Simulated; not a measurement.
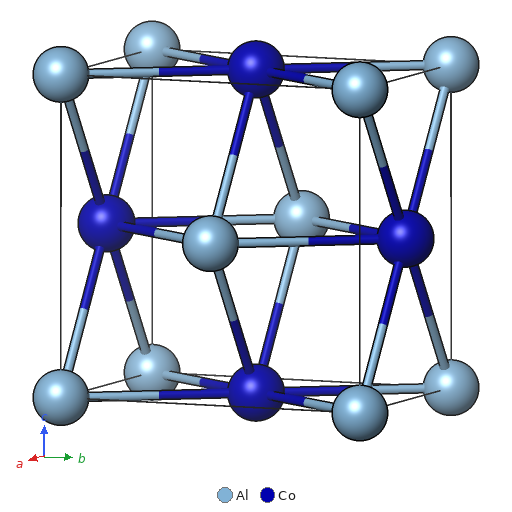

System: AlCo, space group Pm-3m (No. 221). The picture shows the cell.

The given structure:
```xyz
4
Lattice="-2.8519 0.0000 0.0000 0.0000 2.8519 2.8519 0.0000 2.8519 -2.8519" Properties=species:S:1:pos:R:3 pbc="T T T"
Al    0.0000    0.0000    0.0000
Al    0.0000    2.8519    0.0000
Co   -1.4260    1.4260    1.4260
Co   -1.4260    1.4260   -1.4260
```

Displacement pattern for amplitude 1 (x, y, z for each atom, in the order of the cell):
```
atom     x     y      z
 Al1  0.00  0.00   1.00
 Al2  0.00  0.00   1.00
 Co3  0.00  0.00  -0.46
 Co4  0.00  0.00  -0.46
```

Calculation: a normal mode of the cell frozen into a crystal at growing amplitude, by plane-wave density functional theory with PAW datasets, free energies less that of the undisturbed cell, pressure positive in compression; scalar-relativistic. Level: PBE, no spin polarisation.

```
       setting                   value
   wave cutoff                  420 eV
        k mesh                22×16×16
   occupations                Gaussian
smearing width                 0.15 eV
       k shift  (0, 0, 0) (mesh steps)
         start                 relaxed
```

Predict the energy change, force along the mode and pressure against mode amplitude. The mode amplitude takes the values −0.20, −0.10, 0.00, 0.15 Å.

The energy rises on both sides of the starting structure, which is therefore the lowest of these points. The energy change is 614.9 meV/cell at mode amplitude −0.20 Å and 346.3 meV/cell at 0.15 Å; the lowest computed point is at mode amplitude 0.00 Å (0.0 meV/cell), and no other minimum shows. The force along the mode falls from 6.1 eV/Å at mode amplitude −0.20 Å to −4.6 eV/Å at 0.15 Å, and changes sign near 0.00 Å. The pressure goes from 6.231 GPa at mode amplitude −0.20 Å to 3.560 GPa at 0.15 Å, not monotonically, with a low of 0.037 GPa at 0.00 Å.

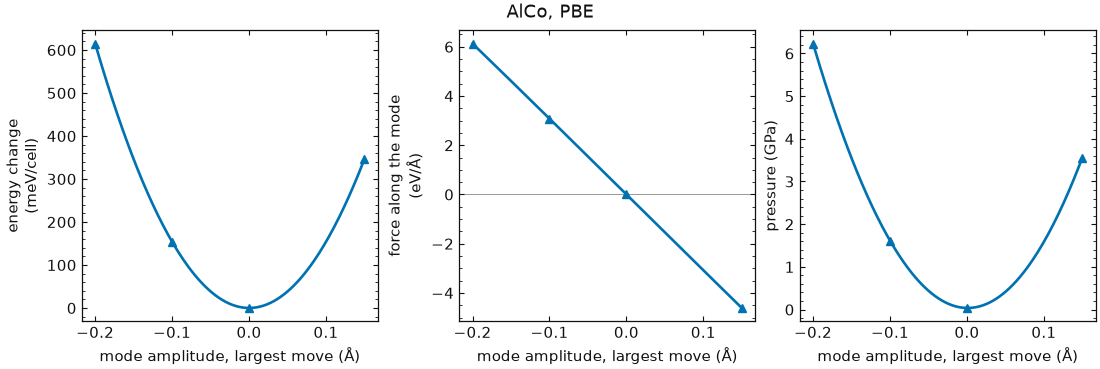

Caveats: no spin polarisation, a magnetic state may lie lower.

Timing: 4 of the runs behind this (PBE single point; inputs of 4 atoms) took 27 to 74 s of wall time each, on 2 threads of AMD EPYC 7571. Launch command: `dft run input.yaml --threads 2 --pin off --max-ram 5120MiB --backend cpu --events-out ev --progress --plain --runs-dir out`. The hosts were shared with other jobs. The program was a development build.
